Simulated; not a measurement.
Mo₉S₁₆ (charge +1): single-point calculation (part 2 of 2)

Continued. System: Mo₉S₁₆ (defect cell, 25 atoms in the cell, total charge +1). Method: DFT, PBE, dispersion d3bj, plane waves, PAW, spin-polarised; cutoff 550 eV, 3×3×2 k-mesh, Gaussian smearing of 0.01 eV, collinear spins. The structure derives from a Materials Project entry.

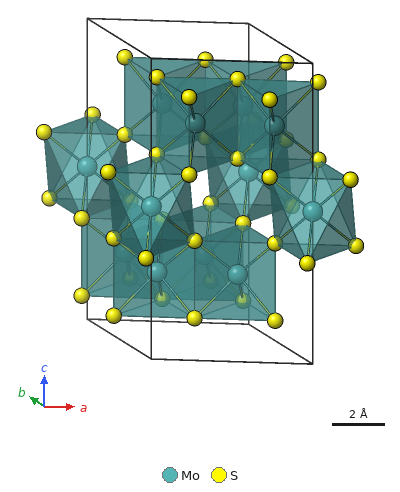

*The input geometry (polyhedral view of the cell of the calculation, seen slightly off an axis; polyhedra are completed across the faces of the cell). An atom can appear more than once, as a periodic image.*

### Output, continued
```
  k-point 1 ↑: bands = ["-49.1697", "-49.1689", "-48.9694", "-48.9689", "-48.9496", "-48.9491", "-48.9433", "-48.9428", "-48.7461", "-23.4156", "-23.4150", "-23.3745", "-23.3739", "-23.3211", "-23.3201", "-23.2510", "-23.2477", "-23.1491", "-23.1452", "-23.1300", "-23.1150", "-23.0979", "-23.0975", "-23.0963", "-23.0878", "-23.0718", "-23.0699", "-23.0590", "-23.0459", "-23.0454", "-23.0001", "-22.9992", "-22.9716", "-22.9713", "-22.9292", "-22.9286", "-2.4855", "-2.2053", "-1.5605", "-1.4384", "-1.3310", "-1.1270", "-1.0230", "-0.9633", "-0.8698", "-0.5749", "-0.5282", "-0.4849", "-0.4613", "-0.4209", "-0.2348", "-0.2124", "5.4158", "5.7810", "6.0085", "6.0105", "6.0369", "6.1415", "6.3354", "6.3874", "6.3996", "6.5198", "6.6701", "6.6765", "6.7539", "6.8560", "7.0560", "7.1247", "7.2547", "7.5242", "7.7470", "7.8355", "7.9027", "8.0607", "8.1852", "8.2662", "8.3056", "8.4173", "8.5897", "8.7271", "8.7857", "8.8953", "8.9567", "8.9738", "9.0595", "9.2132", "9.3573", "9.4475", "9.4748", "9.5742", "9.6089", "9.7081", "9.7517", "9.7539", "9.9833", "10.0612", "10.1405", "10.2584", "10.3968", "10.5038", "10.5835", "10.8112", "11.0006", "11.1699", "11.1710", "11.1896", "11.4082", "11.6675", "12.2396", "12.2985", "12.3766", "12.7634", "13.2492", "13.7314", "13.7827", "13.8262", "13.9653", "13.9869", "14.0948", "14.1872", "14.2194", "14.2647", "14.3763", "14.3871", "14.5184", "14.5712", "14.5983", "14.6356", "14.6769", "14.7361", "14.7767", "14.9120", "14.9497", "15.1914", "15.2593", "15.4327", "15.4891"]
  k-point 2 ↑: bands = ["-49.1697", "-49.1689", "-48.9694", "-48.9689", "-48.9496", "-48.9491", "-48.9433", "-48.9428", "-48.7461", "-23.4156", "-23.4150", "-23.3745", "-23.3739", "-23.3211", "-23.3201", "-23.2510", "-23.2477", "-23.1491", "-23.1452", "-23.1300", "-23.1150", "-23.0978", "-23.0975", "-23.0963", "-23.0878", "-23.0718", "-23.0699", "-23.0590", "-23.0459", "-23.0454", "-23.0001", "-22.9992", "-22.9716", "-22.9713", "-22.9292", "-22.9286", "-2.4816", "-2.2158", "-1.5163", "-1.4254", "-1.3961", "-1.1268", "-1.0235", "-0.9152", "-0.8923", "-0.6254", "-0.5186", "-0.4601", "-0.4429", "-0.4296", "-0.2384", "-0.2135", "5.4385", "5.7617", "5.9692", "5.9763", "6.0225", "6.2690", "6.3058", "6.4232", "6.4337", "6.5404", "6.5426", "6.6157", "6.7938", "6.9115", "6.9271", "7.2465", "7.3653", "7.4966", "7.5722", "7.8563", "7.9246", "8.0813", "8.1545", "8.2798", "8.3589", "8.5305", "8.5902", "8.6991", "8.8164", "8.8303", "8.8556", "9.0532", "9.0833", "9.1316", "9.2897", "9.4629", "9.4833", "9.5882", "9.5988", "9.6908", "9.7523", "9.8784", "10.0171", "10.0466", "10.0573", "10.2728", "10.3883", "10.3996", "10.6386", "10.8746", "11.0217", "11.0787", "11.1783", "11.3222", "11.3565", "11.6834", "12.1663", "12.2849", "12.4029", "12.8016", "13.2651", "13.7149", "13.7500", "13.8052", "13.9673", "13.9704", "14.0916", "14.1339", "14.2300", "14.2987", "14.3367", "14.4495", "14.4972", "14.5555", "14.5864", "14.6592", "14.7132", "14.8202", "14.8297", "14.9407", "14.9903", "15.0496", "15.1494", "15.3768", "15.4896"]
  k-point 3 ↓: bands = ["-49.0544", "-49.0542", "-48.9560", "-48.9557", "-48.9481", "-48.9477", "-48.9346", "-48.9343", "-47.5356", "-23.2500", "-23.2498", "-23.2357", "-23.2351", "-23.2285", "-23.2284", "-23.1760", "-23.1760", "-23.1621", "-23.1618", "-23.1332", "-23.1324", "-23.0936", "-23.0933", "-23.0826", "-23.0820", "-23.0608", "-23.0604", "-23.0180", "-23.0177", "-23.0037", "-23.0033", "-22.9543", "-22.9541", "-21.6941", "-21.6625", "-21.6625", "-1.9331", "-1.7297", "-1.7287", "-1.5788", "-1.4423", "-1.4421", "-1.0253", "-0.9990", "-0.9987", "-0.6194", "-0.6190", "-0.5838", "-0.4068", "-0.4065", "-0.1278", "-0.1275", "5.8013", "6.1384", "6.1842", "6.2624", "6.2625", "6.5159", "6.5172", "6.6893", "6.7851", "6.7856", "7.0213", "7.0217", "7.2230", "7.4284", "7.5127", "7.5137", "7.5915", "7.5916", "7.6266", "7.6604", "7.9617", "7.9618", "7.9772", "8.0111", "8.0585", "8.0588", "8.1667", "8.1670", "8.3148", "8.5061", "8.5068", "8.7193", "8.7200", "8.9280", "9.4405", "9.4407", "9.5573", "9.5578", "9.6401", "9.6797", "9.7499", "9.7508", "10.1406", "10.1411", "10.3622", "10.5055", "10.5056", "10.5680", "10.8665", "10.8666", "10.9437", "10.9554", "10.9556", "11.0577", "11.6718", "11.8303", "12.8985", "12.8994", "13.2188", "13.3477", "13.5332", "13.5340", "13.6374", "13.6388", "13.7683", "13.7691", "13.8351", "14.0422", "14.0427", "14.1668", "14.2716", "14.2718", "14.3110", "14.5396", "14.6305", "14.6307", "14.6536", "14.8482", "14.8488", "15.0407", "15.1245", "15.1261", "15.1546", "15.5172", "15.5181"]
```

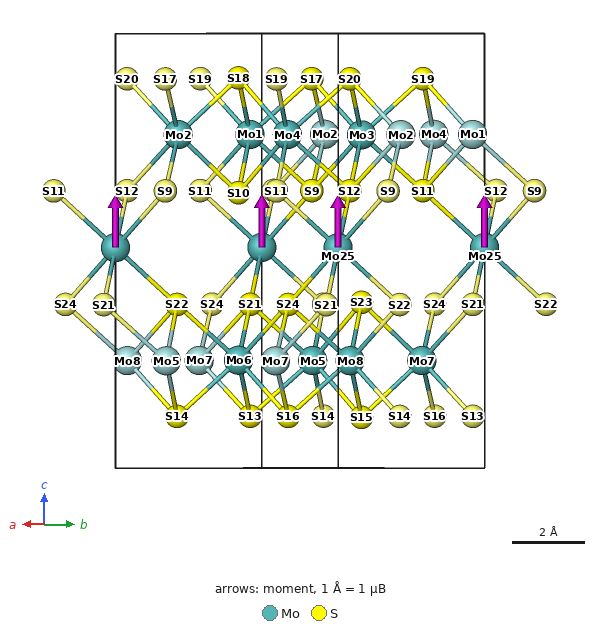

*Magnetic moments of the sites as pink arrows (ball-and-stick view of the cell of the calculation, seen at an oblique angle; neighbours outside the cell are drawn fainter; atoms are numbered from 1 in the order of the input); small moments hardly show. The run is collinear, so the axis drawn is arbitrary.*

Site moments: Mo25 (1.49 μB); Mo3, Mo6 (0.13 μB). They are counted near the atoms and needn't add up to the moment of the cell.

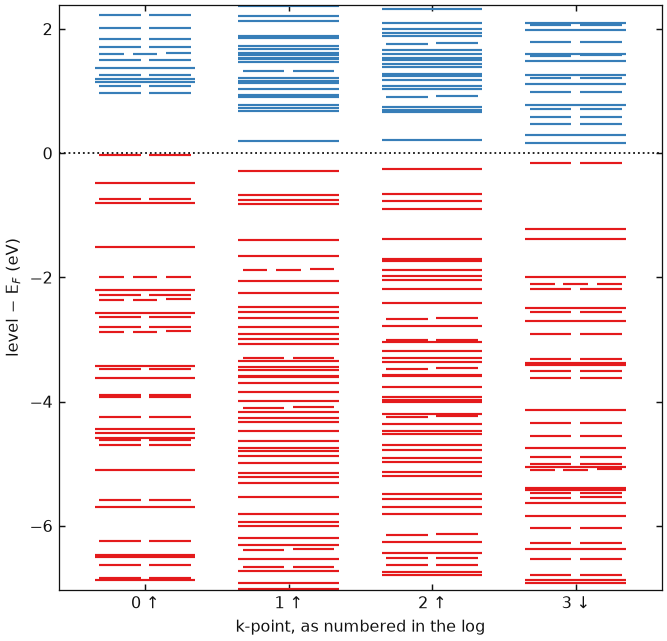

*Kohn–Sham levels near the Fermi level (dotted) at the few k-points that the log prints; levels within 0.02 eV of each other stand side by side.*

The system is metallic on the full mesh.

This output came from the following input.

### The input
```yaml
crystal:
  lattice:
    - [3.1492851962, -5.4547219672, 0.0]
    - [-6.2985703922, -1.0e-10, 0.0]
    - [0.0, 0.0, -12.0938541965]
  atoms:
    - { symbol: Mo, position: [0.339828044, 0.169914022, 0.7678522702] }
    - { symbol: Mo, position: [0.830085978, 0.169914022, 0.7678522702] }
    - { symbol: Mo, position: [0.3333333333, 0.6666666667, 0.7669545582] }
    - { symbol: Mo, position: [0.830085978, 0.660171956, 0.7678522702] }
    - { symbol: Mo, position: [0.1699471864, 0.3398943728, 0.2475260867] }
    - { symbol: Mo, position: [0.6666666667, 0.3333333333, 0.2484600336] }
    - { symbol: Mo, position: [0.1699471864, 0.8300528136, 0.2475260867] }
    - { symbol: Mo, position: [0.6601056272, 0.8300528136, 0.2475260867] }
    - { symbol: S, position: [0.1671033135, 0.3342066271, 0.6384559333] }
    - { symbol: S, position: [0.6666666667, 0.3333333333, 0.6339896302] }
    - { symbol: S, position: [0.1671033135, 0.8328966865, 0.6384559333] }
    - { symbol: S, position: [0.6657933729, 0.8328966865, 0.6384559333] }
    - { symbol: S, position: [0.3336587938, 0.1668293969, 0.1193260952] }
    - { symbol: S, position: [0.8331706031, 0.1668293969, 0.1193260952] }
    - { symbol: S, position: [0.3333333333, 0.6666666667, 0.1170202711] }
    - { symbol: S, position: [0.8331706031, 0.6663412062, 0.1193260952] }
    - { symbol: S, position: [0.1668281022, 0.3336562043, 0.8960793375] }
    - { symbol: S, position: [0.6666666667, 0.3333333333, 0.8983048272] }
    - { symbol: S, position: [0.1668281022, 0.8331718978, 0.8960793375] }
    - { symbol: S, position: [0.6663437957, 0.8331718978, 0.8960793375] }
    - { symbol: S, position: [0.3341217807, 0.1670608903, 0.3769001436] }
    - { symbol: S, position: [0.8329391097, 0.1670608903, 0.3769001436] }
    - { symbol: S, position: [0.3333333333, 0.6666666667, 0.3814076128] }
    - { symbol: S, position: [0.8329391097, 0.6658782193, 0.3769001436] }
    - { symbol: Mo, position: [0.0, 0.0, 0.5077511603], spin: 2.0 }
  host:
    lattice:
      - [3.1492851961, 0.0, 0.0]
      - [-1.5746425981, 2.7273609836, 0.0]
      - [0.0, 0.0, 12.0938541965]
    atoms:
      - { symbol: Mo, position: [0.6666666667, 0.3333333333, 0.249781532] }
      - { symbol: Mo, position: [0.3333333333, 0.6666666667, 0.750218468] }
      - { symbol: S, position: [0.3333333333, 0.6666666667, 0.3792570582] }
      - { symbol: S, position: [0.6666666667, 0.3333333333, 0.8796933298] }
      - { symbol: S, position: [0.3333333333, 0.6666666667, 0.1203066702] }
      - { symbol: S, position: [0.6666666667, 0.3333333333, 0.6207429418] }
total_charge: 1
basis:
  ecutwfc: "550 eV"
  xc_grid: 2
kpoints:
  mp_grid: { grid: [3, 3, 2], shift: [0.0, 0.0, 0.5] }
hamiltonian:
  xc: pbe
  dispersion: d3bj
scf:
  occupations: { method: gaussian, width: 0.01 }
  algorithm: density_mixing
output:
  forces: true
  eigenvalues: true
magnetization:
  spin_polarized: true
```

Run as:
```bash
dft run input.yaml --threads 4 --pin off --max-ram 10240MiB --backend cpu --events-out ev --progress --plain --runs-dir out
```

### Results in brief

| quantity | value |
| --- | --- |
| outcome | converged |
| electrons treated | 221 |
| free energy | −59078.2012 eV |
| Fermi energy | 13.059 eV |
| gap on the k-point mesh | none (metallic) |
| net moment of the cell | 2.78 μB |
| integrated absolute moment | 3.09 μB |
| largest force (length of the vector) | 0.007 eV/Å |
| hardware | 4 threads of Arm Neoverse V2, 24 GiB of memory available, shared host |
| wall time | 33 s (CPU time 2.2 min) |
| peak memory | 2 GiB |

### Notes

Settings noted for this run: scf.algorithm set to density_mixing; basis.ecutwfc set to 550 eV (from 420). The cell is charged and computed with a neutralising background, so its energy and pressure depend on the cell and aren't those of a real crystal.
